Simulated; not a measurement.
Read the following structure.

```xyz
4
Lattice="3.8961 0.0000 0.0000 0.0000 3.8961 0.0000 0.0000 0.0000 5.5020" Properties=species:S:1:pos:R:3 pbc="T T T"
Al    1.9480    1.9480    2.7510
Ga    0.0000    0.0000    0.0000
P     0.0000    1.9480    1.3819
P     1.9480    0.0000    4.1201
```

Q: Describe what this structure looks like.

A: It has the composition AlGaP2. The symmetry is that of P-4m2 (No. 115), on a primitive tetragonal lattice. Content of the cell: 1 Al, 1 Ga, 2 P (Z = 1). The polyhedra are AlP4 tetrahedra and GaP4 tetrahedra; they share corners. Al is coordinated by four P in a tetrahedral arrangement at 2.38 Å. Around each Ga lie four P in a tetrahedral arrangement at 2.39 Å. P is surrounded by two Al and two Ga in a tetrahedral arrangement (2.38 Å to Al, 2.39 Å to Ga). The bonds build a three-dimensional framework.

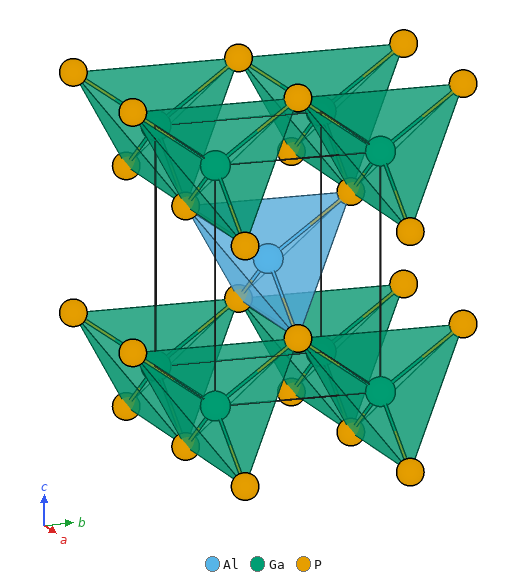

Polyhedral representation of a periodic structure, projected slightly off an axis. One conventional unit cell is framed, with atoms on its boundary repeated. Some atoms of the next cells are drawn as well.

The structure comes from a structure listed in the Materials Project. This is the structure after a relaxation with DFT PBE, scalar-relativistic, plane waves, PAW.

Run time: a run of the PBE cell relaxation behind this (4 atoms in its input) took 13 s of wall time on one thread of AMD EPYC 9R45 (Zen 5), with a peak memory of 0.48 GiB. Command: `dft run input.yaml --threads 1 --pin off --max-ram 2560MiB --backend cpu --events-out ev --progress --plain --runs-dir out`. The host was shared, and the program was a development build.
